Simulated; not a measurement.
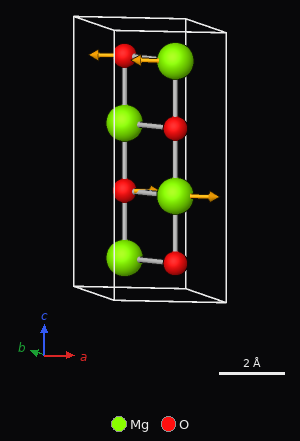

The lowest mode of a crystal of MgO, space group P6₃/mmc (No. 194), at the zone centre of a doubled cell. The orange arrows give the relative displacements of the atoms. A ball-and-stick model of the cell of the calculation, seen slightly off an axis.

Level of theory: DFT PBEsol, scalar-relativistic, plane waves, PAW.

Input file:
```yaml
crystal:
  lattice:
    - [3.4939534206, 0.0, 0.0]
    - [-1.7469767103, 3.0258524219, 0.0]
    - [0.0, 0.0, 8.3880827379]
  atoms:
    - { symbol: Mg, position: [0.6666666667, 0.3333333333, 0.375] }
    - { symbol: Mg, position: [0.6666666667, 0.3333333333, 0.875] }
    - { symbol: Mg, position: [0.3333333333, 0.6666666667, 0.125] }
    - { symbol: Mg, position: [0.3333333333, 0.6666666667, 0.625] }
    - { symbol: O, position: [0.6666666667, 0.3333333333, 0.125] }
    - { symbol: O, position: [0.6666666667, 0.3333333333, 0.625] }
    - { symbol: O, position: [0.3333333333, 0.6666666667, 0.375] }
    - { symbol: O, position: [0.3333333333, 0.6666666667, 0.875] }
basis:
  ecutwfc: 420
kpoints:
  mp_grid: { grid: [6, 6, 4] }
hamiltonian:
  xc: pbesol
scf:
  occupations: { method: gaussian, width: 0.05 }
output:
  eigenvalues: true
phonons:
  method: fd
  supercell: [1, 1, 1]
  amplitude: 0.02
  eigenvectors: true
  dielectric: false
```

Launched with:
```bash
dft run input.yaml --threads 2 --pin off --max-ram 5120MiB --backend cpu --events-out ev --progress --plain --runs-dir out
```

Frequencies are those without the non-analytic (LO–TO) term.

Question: Is this crystal at a minimum with respect to the drawn distortion?

Answer: Yes: this softest mode has a real frequency, and so have all others here. That speaks for this wave vector alone: the rest of the zone isn't judged here. This is a 4-fold mode (one member of the set is drawn) at 6.36 THz, the lowest level (the three translations aside). All motion is along a of the drawn cell; atoms of one kind move against one another, with no net shift of any sublattice; it mainly bends the Mg–O bonds; the kinetic energy is shared as Mg 66 %, O 34 %. It changes sign from one half of the doubled cell to the other: it belongs to the zone boundary, q = (0, 0, 1/2) in the reciprocal vectors of the undoubled cell.

Run time: the PBEsol phonon run behind this took 22 s on 2 threads of Arm Neoverse V2, with a peak memory of 0.47 GiB. The host was shared with other jobs. The program was a development build.
